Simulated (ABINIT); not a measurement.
**BN: single-point calculation**

System: BN (Pnma, 8 atoms in the cell).
Method: Kohn-Sham DFT of a periodic cell, PBE, JTH PAW PBE v2.0, no spin polarisation (ABINIT 10.8.3).

The structure derives from a Materials Project entry.

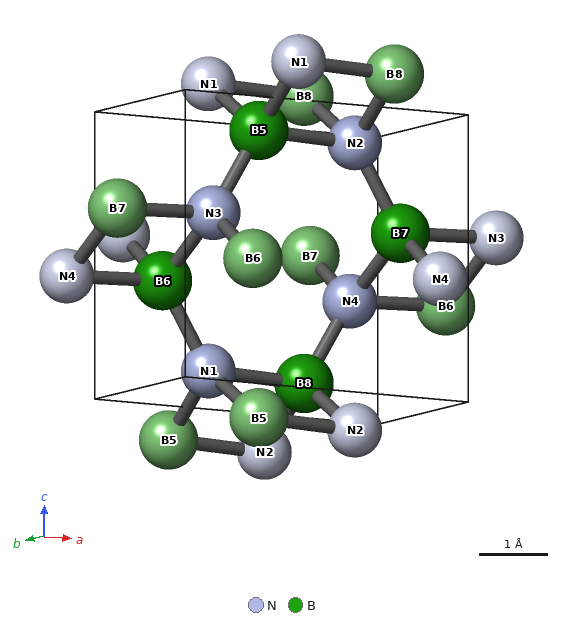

*The input geometry (ball-and-stick view of the cell of the calculation, seen at an oblique angle; neighbours outside the cell are drawn fainter; atoms are numbered from 1 in the order of the input).*

Near neighbours in the crystal (not all of them lie inside the picture): N has 4 B at 1.51 to 1.65 Å; B has 4 N at 1.51 to 1.65 Å.

Input:
```
pp_dirpath "./"
pseudos "N.GGA_PBE-JTH.xml, B.GGA_PBE-JTH.xml"

acell 9.2220316738 4.8971572218 8.1107971235
rprim
     1.0000000000     0.0000000000     0.0000000000
     0.0000000000     1.0000000000     0.0000000000
     0.0000000000     0.0000000000     1.0000000000
ntypat 2
znucl 7 5
natom 8
typat 1 1 1 1 2 2 2 2
xcart
     1.5671429806     1.9435980000     0.4570431298
     3.3129460194     0.6478660000     3.8350058702
     0.8729015194     0.6478660000     2.6030676298
     4.0071874806     1.9435980000     1.6889813702
     1.6612457368     0.6478660000     3.8933004797
     0.7787987632     1.9435980000     1.7472759797
     4.1012902368     0.6478660000     2.5447730203
     3.2188432632     1.9435980000     0.3987485203 Angstrom
chkprim 0
chksymtnons 0
tolsym 1.0e-6

ecut 26.0
pawecutdg 48.0
pawxcdev 0

kptopt 1
ngkpt 6 10 6
nshiftk 1
shiftk 0.0 0.0 0.0

ixc 11

nband 21
occopt 3
tsmear 0.00183747

nstep 100
tolvrs 1.0e-9

iomode 3
prtwf 0
prtden 0
prteig 0
prtebands 0
enunit 2
```

Run on 1 thread of Arm Neoverse V2, 24 GiB of memory available, shared host.

Launched with:
```bash
abinit run.abi > log 2>&1
```

The program's output:
```
.Version 10.8.3 of ABINIT
 Symmetries : space group Pn m a (# 62); Bravais oP (primitive ortho.)
================================================================================
 Values of the parameters that define the memory need of the present run
     intxc =       0    ionmov =       0      iscf =      17    lmnmax =       8
     lnmax =       4     mgfft =      45  mpssoang =       2    mqgrid =    3001
     natom =       8  nloc_mem =       2    nspden =       1   nspinor =       1
    nsppol =       1      nsym =       8    n1xccc =       1    ntypat =       2
    occopt =       3   xclevel =       2
       mpw =        2345          nfft =       43200          nkpt =          96
 PAW method is used; the additional fine FFT grid is defined by:
   mgfftf=        60    nfftf =    103680
================================================================================
================================================================================

--------------------------------------------------------------------------------
------------- Echo of variables that govern the present computation ------------
--------------------------------------------------------------------------------
 -outvars: echo values of preprocessed input variables --------
            acell      9.2220316738E+00  4.8971572218E+00  8.1107971235E+00 Bohr
              amu      1.40067400E+01  1.08110000E+01
          chkprim           0
      chksymtnons           0
             ecut      2.60000000E+01 Hartree
           enunit           2
                       outvar_i_n : Printing only first  50 k-points.
              ixc          11
                       outvar_i_n : Printing only first  50 k-points.
         kptrlatt        6    0    0      0   10    0      0    0    6
          kptrlen      4.86647827E+01
            natom           8
            nband          21
            ngfft          45      24      40
          ngfftdg          60      32      54
             nkpt          96
            nstep         100
             nsym           8
           ntypat           2
                       prtocc : prtvol=0, do not print more k-points.
           occopt           3
        pawecutdg      4.80000000E+01 Hartree
         pawxcdev           0
           prtden           0
        prtebands           0
           prteig           0
            prtwf           0
          spgroup          62
           tolsym      1.00000000E-06
           tolvrs      1.00000000E-09
           tsmear      1.83747000E-03 Hartree
            typat      1  1  1  1  2  2  2  2
           useylm           1
                       outvars : Printing only first  50 k-points.
           xangst      1.5671429814E+00  1.9435979996E+00  4.5704313052E-01
                       3.3129460186E+00  6.4786600044E-01  3.8350058695E+00
                       8.7290152023E-01  6.4786600044E-01  2.6030676291E+00
                       4.0071874798E+00  1.9435979996E+00  1.6889813709E+00
                       1.6612457376E+00  6.4786600044E-01  3.8933004790E+00
                       7.7879876403E-01  1.9435979996E+00  1.7472759804E+00
                       4.1012902360E+00  6.4786600044E-01  2.5447730196E+00
                       3.2188432624E+00  1.9435979996E+00  3.9874852102E-01
            xcart      2.9614710350E+00  3.6728679180E+00  8.6368634442E-01
                       6.2605606450E+00  1.2242893071E+00  7.2471107846E+00
                       1.6495448081E+00  1.2242893071E+00  4.9190849062E+00
                       7.5724868719E+00  3.6728679180E+00  3.1917122228E+00
                       3.1392994719E+00  1.2242893071E+00  7.3572716311E+00
                       1.4717163712E+00  3.6728679180E+00  3.3018730694E+00
                       7.7503153088E+00  1.2242893071E+00  4.8089240596E+00
                       6.0827322081E+00  3.6728679180E+00  7.5352549785E-01
             xred      3.2113000039E-01  7.5000000034E-01  1.0648600024E-01
                       6.7887000028E-01  2.5000000034E-01  8.9351400044E-01
                       1.7887000028E-01  2.5000000034E-01  6.0648600024E-01
                       8.2113000039E-01  7.5000000034E-01  3.9351400044E-01
                       3.4041300041E-01  2.5000000034E-01  9.0709600044E-01
                       1.5958700027E-01  7.5000000034E-01  4.0709600044E-01
                       8.4041300041E-01  2.5000000034E-01  5.9290400023E-01
                       6.5958700027E-01  7.5000000034E-01  9.2904000232E-02
            znucl        7.00000    5.00000

================================================================================

 chkinp: Checking input parameters for consistency.

================================================================================
== DATASET  1 ==================================================================

--- !DatasetInfo
iteration_state: {dtset: 1, }
dimensions: {natom: 8, nkpt: 96, mband: 21, nsppol: 1, nspinor: 1, nspden: 1, mpw: 2345, }
cutoff_energies: {ecut:  26.0, pawecutdg:  48.0, }
electrons: {nelect:   3.20000000E+01, charge:   0.00000000E+00, occopt:   3.00000000E+00, tsmear:   1.83747000E-03, }
meta: {optdriver: 0, ionmov: 0, optcell: 0, iscf: 17, paral_kgb: 0, }
...

 Exchange-correlation functional for the present dataset will be:
  GGA: Perdew-Burke-Ernzerhof functional - ixc=11
  J.P.Perdew, K.Burke, M.Ernzerhof, PRL 77, 3865 (1996)

 Real(R)+Recip(G) space primitive vectors, cartesian coordinates (Bohr,Bohr^-1):
 R(1)=  9.2220317  0.0000000  0.0000000  G(1)=  0.1084360  0.0000000  0.0000000
 R(2)=  0.0000000  4.8971572  0.0000000  G(2)=  0.0000000  0.2042001  0.0000000
 R(3)=  0.0000000  0.0000000  8.1107971  G(3)=  0.0000000  0.0000000  0.1232924
 Unit cell volume ucvol=  3.6629770E+02 bohr^3
 Angles (23,13,12)=  9.00000000E+01  9.00000000E+01  9.00000000E+01 degrees

 Coarse grid specifications (used for wave-functions):

 getcut: wavevector=  0.0000  0.0000  0.0000  ngfft=  45  24  40
         ecut(hartree)=     26.000   => boxcut(ratio)=   2.07862

 Fine grid specifications (used for densities):

 getcut: wavevector=  0.0000  0.0000  0.0000  ngfft=  60  32  54
         ecut(hartree)=     48.000   => boxcut(ratio)=   2.08612

--- Pseudopotential description ------------------------------------------------
- pspini: atom type   1  psp file is ./N.GGA_PBE-JTH.xml
 Pseudopotential format is: paw10
 basis_size (lnmax)=  4 (lmn_size=  8), orbitals=   0   0   1   1
 Spheres core radius: rc_sph= 1.20497474
 Shapefunction is SIN type: shapef(r)=[sin(pi*r/rshp)/(pi*r/rshp)]**2
 Radius for shape functions =  1.00243812
 Compensation charge density is not taken into account in XC energy/potential

- pspini: atom type   2  psp file is ./B.GGA_PBE-JTH.xml
 Pseudopotential format is: paw10
 basis_size (lnmax)=  4 (lmn_size=  8), orbitals=   0   0   1   1
 Spheres core radius: rc_sph= 1.70616958
 Shapefunction is SIN type: shapef(r)=[sin(pi*r/rshp)/(pi*r/rshp)]**2
 Radius for shape functions =  1.40269776
 Compensation charge density is not taken into account in XC energy/potential

   9.32921775E+02                                ecore*ucvol(ha*bohr**3)
--------------------------------------------------------------------------------

================================================================================

--- !BeginCycle
iteration_state: {dtset: 1, }
solver: {iscf: 17, nstep: 100, nline: 4, wfoptalg: 10, }
tolerances: {tolvrs: 1.00E-09, }
...

     iter   Etot(hartree)      deltaE(h)  residm     nres2
 ETOT  1  -51.940768469675    -5.194E+01 1.378E-01 6.024E+01
 ETOT  2  -51.871919443009     6.885E-02 4.192E-02 1.073E+01
 ETOT  3  -51.857819997901     1.410E-02 1.397E-02 1.049E+00
 ETOT  4  -51.856748860240     1.071E-03 7.806E-03 3.626E-02
 ETOT  5  -51.857069615631    -3.208E-04 2.075E-03 4.833E-03
 ETOT  6  -51.857110168369    -4.055E-05 1.904E-03 1.814E-04
 ETOT  7  -51.857111357490    -1.189E-06 9.538E-04 1.691E-05
 ETOT  8  -51.857111658173    -3.007E-07 6.647E-04 1.025E-06
 ETOT  9  -51.857111663413    -5.240E-09 5.003E-04 5.008E-08
 ETOT 10  -51.857111663650    -2.364E-10 2.819E-04 2.693E-09
 ETOT 11  -51.857111663666    -1.625E-11 1.674E-04 4.196E-10

 At SCF step   11       nres2   =  4.20E-10 < tolvrs=  1.00E-09 =>converged.

 Cartesian components of stress tensor (hartree/bohr^3)
  sigma(1 1)=  1.04322395E-05  sigma(3 2)=  0.00000000E+00
  sigma(2 2)=  2.41089029E-06  sigma(3 1)=  0.00000000E+00
  sigma(3 3)= -3.82475754E-07  sigma(2 1)=  0.00000000E+00

--- !ResultsGS
iteration_state: {dtset: 1, }
comment   : Summary of ground state results
lattice_vectors:
- [  9.2220317,   0.0000000,   0.0000000, ]
- [  0.0000000,   4.8971572,   0.0000000, ]
- [  0.0000000,   0.0000000,   8.1107971, ]
lattice_lengths: [   9.22203,    4.89716,    8.11080, ]
lattice_angles: [ 90.000,  90.000,  90.000, ] # degrees, (23, 13, 12)
lattice_volume:   3.6629770E+02
convergence: {deltae: -1.625E-11, res2:  4.196E-10, residm:  1.674E-04, diffor: null, }
etotal    :  -5.18571117E+01
entropy   :   0.00000000E+00
fermie    :   2.91847971E-01
cartesian_stress_tensor: # hartree/bohr^3
- [  1.04322395E-05,   0.00000000E+00,   0.00000000E+00, ]
- [  0.00000000E+00,   2.41089029E-06,   0.00000000E+00, ]
- [  0.00000000E+00,   0.00000000E+00,  -3.82475754E-07, ]
pressure_GPa:  -1.2220E-01
xred      :
- [  3.2113E-01,   7.5000E-01,   1.0649E-01,  N]
- [  6.7887E-01,   2.5000E-01,   8.9351E-01,  N]
- [  1.7887E-01,   2.5000E-01,   6.0649E-01,  N]
- [  8.2113E-01,   7.5000E-01,   3.9351E-01,  N]
- [  3.4041E-01,   2.5000E-01,   9.0710E-01,  B]
- [  1.5959E-01,   7.5000E-01,   4.0710E-01,  B]
- [  8.4041E-01,   2.5000E-01,   5.9290E-01,  B]
- [  6.5959E-01,   7.5000E-01,   9.2904E-02,  B]
cartesian_forces: # hartree/bohr
- [  4.96889800E-04,  -0.00000000E+00,   9.75159208E-04, ]
- [ -4.96889800E-04,  -0.00000000E+00,  -9.75159208E-04, ]
- [ -4.96889800E-04,  -0.00000000E+00,   9.75159208E-04, ]
- [  4.96889800E-04,  -0.00000000E+00,  -9.75159208E-04, ]
- [  1.40095812E-05,  -0.00000000E+00,   1.34001733E-04, ]
- [ -1.40095812E-05,  -0.00000000E+00,   1.34001733E-04, ]
- [  1.40095812E-05,   6.44341907E-31,  -1.34001733E-04, ]
- [ -1.40095812E-05,  -6.44341907E-31,  -1.34001733E-04, ]
force_length_stats: {min:   1.34732078E-04, max:   1.09445647E-03, mean:   6.14594272E-04, }
...

 Integrated electronic density in atomic spheres:
 ------------------------------------------------
 Atom  Sphere_radius  Integrated_density
    1        1.20497          2.68731522
    2        1.20497          2.68731522
    3        1.20497          2.68731522
    4        1.20497          2.68731522
    5        1.70617          2.05456852
    6        1.70617          2.05456852
    7        1.70617          2.05456852
    8        1.70617          2.05456852

================================================================================

 ----iterations are completed or convergence reached----

 Mean square residual over all n,k,spin=   60.360E-08; max=  16.745E-05
 reduced coordinates (array xred) for    8 atoms
       0.321130000394      0.750000000342      0.106486000237
       0.678870000285      0.250000000342      0.893514000438
       0.178870000285      0.250000000342      0.606486000237
       0.821130000394      0.750000000342      0.393514000438
       0.340413000409      0.250000000342      0.907096000443
       0.159587000269      0.750000000342      0.407096000443
       0.840413000409      0.250000000342      0.592904000232
       0.659587000269      0.750000000342      0.092904000232
 rms dE/dt=  3.7584E-03; max dE/dt=  7.9093E-03; dE/dt below (all hartree)
    1      -0.004582333473      0.000000000000     -0.007909318503
    2       0.004582333473      0.000000000000      0.007909318503
    3       0.004582333473      0.000000000000     -0.007909318503
    4      -0.004582333473      0.000000000000      0.007909318503
    5      -0.000129196801      0.000000000000     -0.001086860868
    6       0.000129196801      0.000000000000     -0.001086860868
    7      -0.000129196801     -0.000000000000      0.001086860868
    8       0.000129196801      0.000000000000      0.001086860868

 cartesian coordinates (angstrom) at end:
    1      1.56714298142752     1.94359799955688     0.45704313052449
    2      3.31294601857247     0.64786600044312     3.83500586947551
    3      0.87290152022752     0.64786600044312     2.60306762907551
    4      4.00718747977247     1.94359799955688     1.68898137092449
    5      1.66124573762752     0.64786600044312     3.89330047897551
    6      0.77879876402753     1.94359799955688     1.74727598042449
    7      4.10129023597247     0.64786600044312     2.54477301957551
    8      3.21884326237247     1.94359799955688     0.39874852102449

 cartesian forces (hartree/bohr) at end:
    1      0.00049688979987    -0.00000000000000     0.00097515920845
    2     -0.00049688979987    -0.00000000000000    -0.00097515920845
    3     -0.00049688979987    -0.00000000000000     0.00097515920845
    4      0.00049688979987    -0.00000000000000    -0.00097515920845
    5      0.00001400958119    -0.00000000000000     0.00013400173263
    6     -0.00001400958119    -0.00000000000000     0.00013400173263
    7      0.00001400958119     0.00000000000000    -0.00013400173263
    8     -0.00001400958119    -0.00000000000000    -0.00013400173263
 frms,max,avg= 4.5018287E-04 9.7515921E-04   0.000E+00  0.000E+00  0.000E+00 h/b

 cartesian forces (eV/Angstrom) at end:
    1      0.02555110083441    -0.00000000000000     0.05014470265127
    2     -0.02555110083441    -0.00000000000000    -0.05014470265127
    3     -0.02555110083441    -0.00000000000000     0.05014470265127
    4      0.02555110083441    -0.00000000000000    -0.05014470265127
    5      0.00072040162978    -0.00000000000000     0.00689064614171
    6     -0.00072040162978    -0.00000000000000     0.00689064614171
    7      0.00072040162978     0.00000000000000    -0.00689064614171
    8     -0.00072040162978    -0.00000000000000    -0.00689064614171
 frms,max,avg= 2.3149334E-02 5.0144703E-02   0.000E+00  0.000E+00  0.000E+00 e/A
 length scales=  9.222031673800  4.897157221800  8.110797123500 bohr
              =  4.880088996690  2.591463998228  4.292048997102 angstroms
 Fermi (or HOMO) energy (hartree) =   0.29185   Average Vxc (hartree)=  -0.43355
 Eigenvalues (hartree) for nkpt=  96  k points:
 kpt#   1, nband= 21, wtk=  0.00278, kpt=  0.0000  0.0000  0.0000 (reduced coord)
  -0.47422   -0.37947   -0.34280   -0.27787   -0.07675   -0.05370   -0.01999   -0.00448
   0.06143    0.07977    0.15088    0.15814    0.21210    0.23488    0.24015    0.24727
   0.48900    0.51192    0.54241    0.55095    0.57696
      occupation numbers for kpt#   1
   2.00000    2.00000    2.00000    2.00000    2.00000    2.00000    2.00000    2.00000
   2.00000    2.00000    2.00000    2.00000    2.00000    2.00000    2.00000    2.00000
   0.00000    0.00000    0.00000    0.00000    0.00000
 prteigrs : prtvol=0 or 1, do not print more k-points.

 Fermi (or HOMO) energy (eV) =   7.94159   Average Vxc (eV)= -11.79756
 Eigenvalues (   eV  ) for nkpt=  96  k points:
 kpt#   1, nband= 21, wtk=  0.00278, kpt=  0.0000  0.0000  0.0000 (reduced coord)
 -12.90418  -10.32589   -9.32811   -7.56120   -2.08849   -1.46129   -0.54383   -0.12204
   1.67167    2.17053    4.10571    4.30308    5.77144    6.39136    6.53485    6.72863
  13.30640   13.93015   14.75981   14.99207   15.69988
 prteigrs : prtvol=0 or 1, do not print more k-points.

--- !EnergyTerms
iteration_state     : {dtset: 1, }
comment             : Components of total free energy in Hartree
kinetic             :  3.16464367854357E+01
hartree             :  1.05783676226748E+01
xc                  : -1.55882073238626E+01
Ewald energy        : -4.68909038694904E+01
psp_core            :  2.54689496547641E+00
local_psp           : -3.97014505945796E+01
PAW spherical_terms :  5.55175289950607E+00
internal            : -5.18571095148396E+01
'-kT*entropy'       : -2.06000349878451E-14
total_energy        : -5.18571095148396E+01
total_energy_eV     : -1.41110383660844E+03
...

--- !EnergyTermsDC
iteration_state     : {dtset: 1, }
comment             : '"Double-counting" decomposition of free energy'
band_energy         : -1.04904500464070E+00
Ewald energy        : -4.68909038694904E+01
psp_core            :  2.54689496547641E+00
xc_dc               : -7.41146301514673E+00
PAW spherical_terms :  9.47405260135342E-01
internal            : -5.18571116636661E+01
'-kT*entropy'       : -2.06000349878451E-14
total_energy_dc     : -5.18571116636661E+01
total_energy_dc_eV  : -1.41110389508098E+03
...

--- !EnergyTermsWithPAWCore
iteration_state     : {dtset: 1, }
comment             : 'Components of total free energy, including PAW core contributions'
Total energy        : -3.18732125193441E+02
Total energy DC     : -3.18732127342268E+02
Total energy (eV)   : -8.67314296764111E+03
Total energy DC (eV): -8.67314302611365E+03
...

 Cartesian components of stress tensor (hartree/bohr^3)
  sigma(1 1)=  1.04322395E-05  sigma(3 2)=  0.00000000E+00
  sigma(2 2)=  2.41089029E-06  sigma(3 1)=  0.00000000E+00
  sigma(3 3)= -3.82475754E-07  sigma(2 1)=  0.00000000E+00

-Cartesian components of stress tensor (GPa)         [Pressure= -1.2220E-01 GPa]
- sigma(1 1)=  3.06927082E-01  sigma(3 2)=  0.00000000E+00
- sigma(2 2)=  7.09308413E-02  sigma(3 1)=  0.00000000E+00
- sigma(3 3)= -1.12528252E-02  sigma(2 1)=  0.00000000E+00

== END DATASET(S) ==============================================================
================================================================================

 -outvars: echo values of variables after computation  --------
            acell      9.2220316738E+00  4.8971572218E+00  8.1107971235E+00 Bohr
           etotal     -5.1857111664E+01
            fcart      4.9688979987E-04 -0.0000000000E+00  9.7515920845E-04
                      -4.9688979987E-04 -0.0000000000E+00 -9.7515920845E-04
                      -4.9688979987E-04 -0.0000000000E+00  9.7515920845E-04
                       4.9688979987E-04 -0.0000000000E+00 -9.7515920845E-04
                       1.4009581191E-05 -0.0000000000E+00  1.3400173263E-04
                      -1.4009581191E-05 -0.0000000000E+00  1.3400173263E-04
                       1.4009581191E-05  6.4434190653E-31 -1.3400173263E-04
                      -1.4009581191E-05 -6.4434190653E-31 -1.3400173263E-04
           strten      1.0432239463E-05  2.4108902934E-06 -3.8247575367E-07
                       0.0000000000E+00  0.0000000000E+00  0.0000000000E+00
           xangst      1.5671429814E+00  1.9435979996E+00  4.5704313052E-01
                       3.3129460186E+00  6.4786600044E-01  3.8350058695E+00
                       8.7290152023E-01  6.4786600044E-01  2.6030676291E+00
                       4.0071874798E+00  1.9435979996E+00  1.6889813709E+00
                       1.6612457376E+00  6.4786600044E-01  3.8933004790E+00
                       7.7879876403E-01  1.9435979996E+00  1.7472759804E+00
                       4.1012902360E+00  6.4786600044E-01  2.5447730196E+00
                       3.2188432624E+00  1.9435979996E+00  3.9874852102E-01
             xred      3.2113000039E-01  7.5000000034E-01  1.0648600024E-01
                       6.7887000028E-01  2.5000000034E-01  8.9351400044E-01
                       1.7887000028E-01  2.5000000034E-01  6.0648600024E-01
                       8.2113000039E-01  7.5000000034E-01  3.9351400044E-01
                       3.4041300041E-01  2.5000000034E-01  9.0709600044E-01
                       1.5958700027E-01  7.5000000034E-01  4.0709600044E-01
                       8.4041300041E-01  2.5000000034E-01  5.9290400023E-01
                       6.5958700027E-01  7.5000000034E-01  9.2904000232E-02
 Calculation completed.
```

Key numbers:

- outcome: converged
- space group (tolerance 0.01 Å): Pnma (62)
- electrons treated: 32
- free energy: −1411.1039 eV
- Fermi energy: 7.942 eV
- gap on the k-point mesh: 5.65 eV
- pressure: −0.12 GPa
- largest force (length of the vector): 0.056 eV/Å
- wall time: 2.4 min
- peak memory: 0.21 GiB
